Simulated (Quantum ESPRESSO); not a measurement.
# Single-point calculation of SnO (part 2 of 2)

The same run, continued: SnO (P4/nmm, 4 atoms in the cell); Kohn-Sham DFT of a periodic cell, r2SCAN, SG15 PBE 1.2, no spin polarisation (Quantum ESPRESSO 7.5); cutoff 1197.3 eV, 4×4×3 k-mesh, fermi-dirac of 0.05 eV. The structure derives from a Materials Project entry. The volume is scaled by 0.96.

Geometry of the input (Å; fractional positions):
```
3.7622  0.0000  0.0000
0.0000  3.7622  0.0000
0.0000  0.0000  4.8209
Sn 0.5000  0.0000  0.7646
Sn 0.0000  0.5000  0.2354
O  0.0000  0.0000  0.0000
O  0.5000  0.5000  0.0000
```

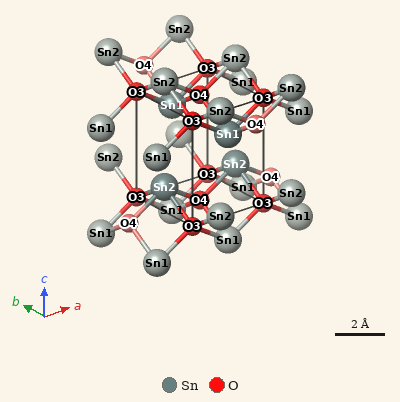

**Figure 1.** The input geometry (ball-and-stick view of the cell of the calculation, seen at an oblique angle; neighbours outside the cell are drawn fainter; atoms are numbered from 1 in the order of the input). An atom can appear more than once, as a periodic image.

**Log, continued**
```
   -10.6735 -10.4503  -9.7798  -9.7792  -9.7592  -9.7349  -9.7009  -9.6711
    -9.6452  -9.6330  -9.0651  -7.2343   3.3152   4.5636   5.3389   5.4111
     7.2429   7.6827   7.8349  11.1081  14.8377  15.4776  16.8642  17.2420
    17.4741  18.1151  19.6175  23.0835

          k = 0.0000 0.2500 0.2601 (  6424 PWs)   bands (ev):

   -10.6693 -10.4664  -9.7822  -9.7673  -9.7576  -9.7412  -9.6837  -9.6696
    -9.6447  -9.6390  -9.0489  -7.2277   2.5203   4.9148   5.4810   5.6801
     7.3444   7.6769   8.6348  10.5119  13.6559  14.9401  15.9223  17.9833
    18.1729  19.5001  20.6087  22.7796

          k = 0.0000 0.2500-0.2601 (  6424 PWs)   bands (ev):

   -10.6693 -10.4664  -9.7822  -9.7673  -9.7576  -9.7412  -9.6837  -9.6696
    -9.6447  -9.6390  -9.0489  -7.2277   2.5203   4.9148   5.4810   5.6801
     7.3444   7.6769   8.6348  10.5119  13.6559  14.9401  15.9223  17.9833
    18.1729  19.5001  20.6087  22.7797

          k = 0.0000-0.5000 0.0000 (  6438 PWs)   bands (ev):

   -10.6212 -10.6211  -9.7500  -9.7500  -9.7470  -9.7470  -9.6742  -9.6742
    -9.6463  -9.6463  -8.0869  -8.0869   3.6859   3.6859   6.3175   6.3175
     6.4884   6.4885   8.7716   8.7717  15.1672  15.1672  18.0768  18.0768
    18.2037  18.2037  20.9522  20.9522

          k = 0.0000-0.5000 0.2601 (  6424 PWs)   bands (ev):

   -10.6341 -10.6341  -9.7802  -9.7802  -9.7413  -9.7413  -9.6442  -9.6442
    -9.6387  -9.6387  -8.0679  -8.0679   3.5706   3.5706   5.9503   5.9503
     6.5153   6.5153   9.5128   9.5129  14.7143  14.7143  17.6984  17.6985
    18.5810  18.5810  21.7243  21.7243

          k = 0.2500 0.0000 0.0000 (  6417 PWs)   bands (ev):

   -10.6735 -10.4503  -9.7798  -9.7792  -9.7592  -9.7349  -9.7009  -9.6711
    -9.6452  -9.6330  -9.0651  -7.2343   3.3152   4.5636   5.3389   5.4111
     7.2429   7.6827   7.8349  11.1081  14.8377  15.4776  16.8642  17.2420
    17.4741  18.1151  19.6175  23.0835

          k = 0.2500 0.0000 0.2601 (  6424 PWs)   bands (ev):

   -10.6693 -10.4664  -9.7822  -9.7673  -9.7576  -9.7412  -9.6837  -9.6696
    -9.6447  -9.6390  -9.0489  -7.2277   2.5203   4.9148   5.4810   5.6801
     7.3444   7.6769   8.6348  10.5119  13.6559  14.9401  15.9223  17.9833
    18.1729  19.5001  20.6087  22.7796

          k = 0.2500 0.0000-0.2601 (  6424 PWs)   bands (ev):

   -10.6693 -10.4664  -9.7822  -9.7673  -9.7576  -9.7412  -9.6837  -9.6696
    -9.6447  -9.6390  -9.0489  -7.2277   2.5203   4.9148   5.4810   5.6801
     7.3444   7.6769   8.6348  10.5119  13.6559  14.9401  15.9223  17.9833
    18.1729  19.5001  20.6087  22.7796

          k = 0.2500 0.2500 0.0000 (  6429 PWs)   bands (ev):

   -10.6767 -10.5458  -9.7856  -9.7511  -9.7428  -9.7380  -9.6810  -9.6630
    -9.6316  -9.6180  -8.7192  -7.3946   2.7497   3.8873   5.2630   6.6485
     6.8912   7.2830   8.6485  10.8393  13.9852  15.1065  16.2093  16.7246
    18.3691  18.8223  20.3365  21.1341

          k = 0.2500 0.2500 0.2601 (  6407 PWs)   bands (ev):

   -10.6723 -10.5538  -9.7683  -9.7671  -9.7491  -9.7274  -9.6676  -9.6615
    -9.6528  -9.6368  -8.6787  -7.3777   2.4941   4.1139   4.6909   6.6143
     6.8032   8.6517   8.6693  10.0969  13.9485  14.5265  15.7549  17.5910
    18.3465  19.3012  21.2012  22.3205

          k = 0.2500 0.2500-0.2601 (  6407 PWs)   bands (ev):

   -10.6723 -10.5538  -9.7683  -9.7671  -9.7491  -9.7274  -9.6676  -9.6615
    -9.6528  -9.6368  -8.6787  -7.3777   2.4941   4.1139   4.6909   6.6143
     6.8032   8.6517   8.6693  10.0969  13.9485  14.5265  15.7549  17.5910
    18.3465  19.3012  21.2012  22.3205

          k = 0.2500-0.5000 0.0000 (  6418 PWs)   bands (ev):

   -10.6573 -10.6573  -9.7482  -9.7482  -9.7424  -9.7424  -9.6353  -9.6353
    -9.6331  -9.6331  -7.9694  -7.9693   2.7363   2.7363   6.0355   6.0355
     7.8938   7.8939   9.0683   9.0683  13.8289  13.8290  16.9617  16.9617
    19.2571  19.2571  20.0955  20.0955

          k = 0.2500-0.5000 0.2601 (  6416 PWs)   bands (ev):

   -10.6567 -10.6567  -9.7615  -9.7615  -9.7274  -9.7274  -9.6570  -9.6570
    -9.6311  -9.6310  -7.9317  -7.9316   2.7883   2.7883   5.5069   5.5070
     8.0656   8.0656   9.3041   9.3041  14.3024  14.3024  16.3950  16.3950
    18.9425  18.9425  21.4643  21.4643

          k = 0.2500-0.5000-0.2601 (  6416 PWs)   bands (ev):

   -10.6567 -10.6567  -9.7615  -9.7615  -9.7274  -9.7274  -9.6570  -9.6570
    -9.6311  -9.6310  -7.9317  -7.9316   2.7883   2.7883   5.5069   5.5070
     8.0656   8.0656   9.3041   9.3041  14.3024  14.3024  16.3950  16.3950
    18.9425  18.9425  21.4643  21.4643

          k = 0.2500-0.2500 0.0000 (  6429 PWs)   bands (ev):

   -10.6767 -10.5458  -9.7856  -9.7511  -9.7428  -9.7380  -9.6810  -9.6630
    -9.6316  -9.6180  -8.7192  -7.3946   2.7497   3.8873   5.2630   6.6485
     6.8912   7.2830   8.6485  10.8393  13.9852  15.1065  16.2093  16.7246
    18.3691  18.8223  20.3365  21.1341

          k = 0.2500-0.2500 0.2601 (  6407 PWs)   bands (ev):

   -10.6723 -10.5538  -9.7683  -9.7671  -9.7491  -9.7274  -9.6676  -9.6615
    -9.6528  -9.6368  -8.6787  -7.3777   2.4941   4.1139   4.6909   6.6143
     6.8032   8.6517   8.6693  10.0969  13.9485  14.5265  15.7549  17.5910
    18.3465  19.3012  21.2012  22.3205

          k = 0.2500-0.2500-0.2601 (  6407 PWs)   bands (ev):

   -10.6723 -10.5538  -9.7683  -9.7671  -9.7491  -9.7274  -9.6676  -9.6615
    -9.6528  -9.6368  -8.6787  -7.3777   2.4941   4.1139   4.6909   6.6143
     6.8032   8.6517   8.6693  10.0969  13.9485  14.5265  15.7549  17.5910
    18.3465  19.3012  21.2011  22.3204

          k =-0.5000 0.0000 0.0000 (  6438 PWs)   bands (ev):

   -10.6212 -10.6211  -9.7500  -9.7500  -9.7470  -9.7470  -9.6742  -9.6742
    -9.6463  -9.6463  -8.0869  -8.0869   3.6859   3.6859   6.3175   6.3175
     6.4884   6.4885   8.7716   8.7717  15.1672  15.1672  18.0768  18.0768
    18.2037  18.2037  20.9522  20.9522

          k =-0.5000 0.0000 0.2601 (  6424 PWs)   bands (ev):

   -10.6341 -10.6341  -9.7802  -9.7802  -9.7413  -9.7413  -9.6442  -9.6442
    -9.6387  -9.6387  -8.0679  -8.0679   3.5706   3.5706   5.9503   5.9503
     6.5153   6.5153   9.5129   9.5129  14.7143  14.7143  17.6984  17.6985
    18.5810  18.5810  21.7243  21.7244

          k =-0.5000 0.2500 0.0000 (  6418 PWs)   bands (ev):

   -10.6573 -10.6573  -9.7482  -9.7482  -9.7424  -9.7424  -9.6353  -9.6353
    -9.6331  -9.6331  -7.9694  -7.9693   2.7363   2.7363   6.0355   6.0355
     7.8938   7.8939   9.0683   9.0683  13.8289  13.8290  16.9617  16.9617
    19.2571  19.2571  20.0955  20.0955

          k =-0.5000 0.2500 0.2601 (  6416 PWs)   bands (ev):

   -10.6567 -10.6567  -9.7615  -9.7615  -9.7274  -9.7274  -9.6570  -9.6570
    -9.6311  -9.6310  -7.9317  -7.9316   2.7883   2.7883   5.5069   5.5070
     8.0656   8.0656   9.3041   9.3041  14.3024  14.3024  16.3950  16.3950
    18.9425  18.9425  21.4643  21.4643

          k =-0.5000 0.2500-0.2601 (  6416 PWs)   bands (ev):

   -10.6567 -10.6567  -9.7615  -9.7615  -9.7274  -9.7274  -9.6570  -9.6570
    -9.6311  -9.6310  -7.9317  -7.9316   2.7883   2.7883   5.5069   5.5070
     8.0656   8.0656   9.3041   9.3041  14.3024  14.3024  16.3950  16.3950
    18.9425  18.9425  21.4643  21.4643

          k =-0.5000-0.5000 0.0000 (  6416 PWs)   bands (ev):

   -10.6968 -10.6968  -9.7606  -9.7606  -9.7074  -9.7074  -9.6198  -9.6198
    -9.6067  -9.6067  -7.8462  -7.8462   1.9954   1.9954   6.1239   6.1240
     8.9463   8.9463   9.5334   9.5334  12.0396  12.0396  16.5910  16.5910
    19.4945  19.4946  20.5769  20.5769

          k =-0.5000-0.5000 0.2601 (  6408 PWs)   bands (ev):

   -10.6850 -10.6849  -9.7483  -9.7483  -9.7074  -9.7073  -9.6537  -9.6537
    -9.6286  -9.6286  -7.7932  -7.7932   2.0727   2.0727   5.7868   5.7868
     8.9456   8.9456   8.9462   8.9462  13.5027  13.5027  17.1961  17.1961
    17.5530  17.5530  21.6252  21.6252

     the Fermi energy is    11.8265 ev

!    total energy              =    -303.82510057 Ry
     estimated scf accuracy    <          4.2E-09 Ry
     smearing contrib. (-TS)   =      -0.00004183 Ry
     internal energy E=F+TS    =    -303.82505873 Ry

     The total energy is F=E-TS. E is the sum of the following terms:
     one-electron contribution =     -97.19961808 Ry
     hartree contribution      =      73.01720558 Ry
     xc contribution           =     -42.31560041 Ry
     ewald contribution        =    -237.32704583 Ry

     convergence has been achieved in  11 iterations

     Forces acting on atoms (cartesian axes, Ry/au):

     atom    1 type  1   force =    -0.00000051    0.00000032   -0.01359783
     atom    2 type  1   force =     0.00000033   -0.00000058    0.01359723
     atom    3 type  2   force =     0.00000106    0.00000011    0.00000029
     atom    4 type  2   force =    -0.00000088    0.00000015    0.00000031

     Total force =     0.019230     Total SCF correction =     0.000194

     Computing stress (Cartesian axis) and pressure

          total   stress  (Ry/bohr**3)                   (kbar)     P=       36.75
   0.00028428  -0.00000000  -0.00000000           41.82       -0.00       -0.00
  -0.00000000   0.00028429  -0.00000000           -0.00       41.82       -0.00
  -0.00000000  -0.00000000   0.00018092           -0.00       -0.00       26.61

=------------------------------------------------------------------------------=
   JOB DONE.
=------------------------------------------------------------------------------=
```

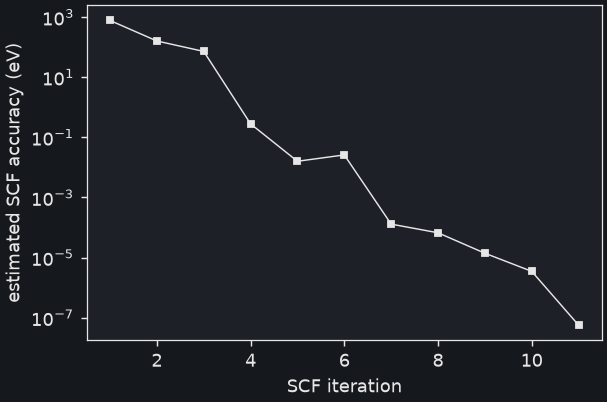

**Figure 2.** Convergence of the self-consistent field: estimated SCF accuracy against the iteration. The field takes 11 iterations in all.

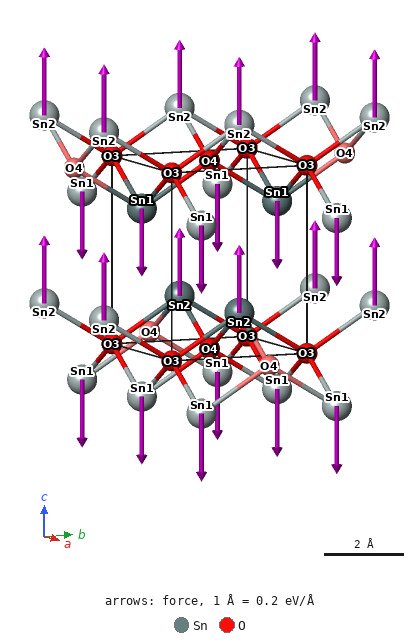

**Figure 3.** Forces on the atoms as pink arrows (ball-and-stick view of the cell of the calculation, seen slightly off an axis; neighbours outside the cell are drawn fainter; atoms are numbered from 1 in the order of the input). The largest act on Sn1, Sn2 (0.35 eV/Å). The geometry is not a stationary point of this energy.

Cost: the r2SCAN single point behind this (4 atoms in its input) needed 2.1 min on 2 MPI ranks of Arm Neoverse V2. Command: `OMP_NUM_THREADS=1 mpirun -n 2 pw.x -nk 2 -in pw.in > pw.out`. The host was shared with other jobs, which can slow a run.
